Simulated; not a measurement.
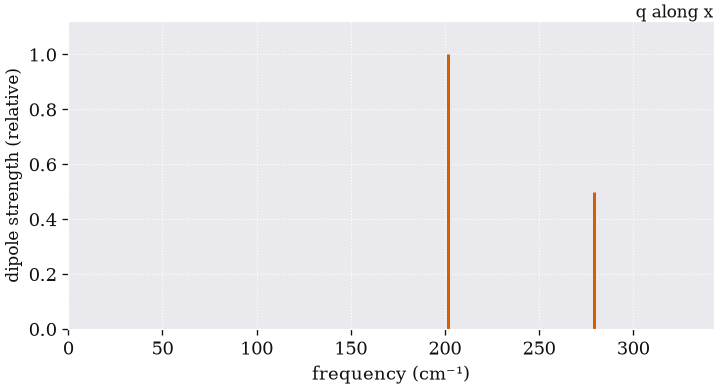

The plot gives the computed polar optical modes, transverse and longitudinal, approaching the zone centre along x. The spectrum is scaled to its strongest line.

How it was computed, with an electronic-structure code: optical phonons of an insulator on the approach to the zone centre along x, y and z with the field of polar modes, imaginary frequencies are negative; plane waves with PAW datasets. Level: LDA, no spin polarisation.

> For which of these solids was it computed?
A. BN, F-43m (No. 216), 5.8 Å³/atom
B. NaCl, Fm-3m (No. 225), 19.8 Å³/atom
C. NaH, Fm-3m (No. 225), 12.5 Å³/atom

B, NaCl: strongest line at 201.7, highest clear line at 279.2 cm⁻¹. The others give: NaH, strongest line at 596.5, highest clear line at 942.9 cm⁻¹; BN, strongest line at 1064.7, highest clear line at 1294.5 cm⁻¹.

Time and hardware: 3 timed runs behind this (LDA phonon) needed 20 to 22 s of wall time each, on one thread of Arm Neoverse N1. The hosts were shared with other jobs. The program was a development build.
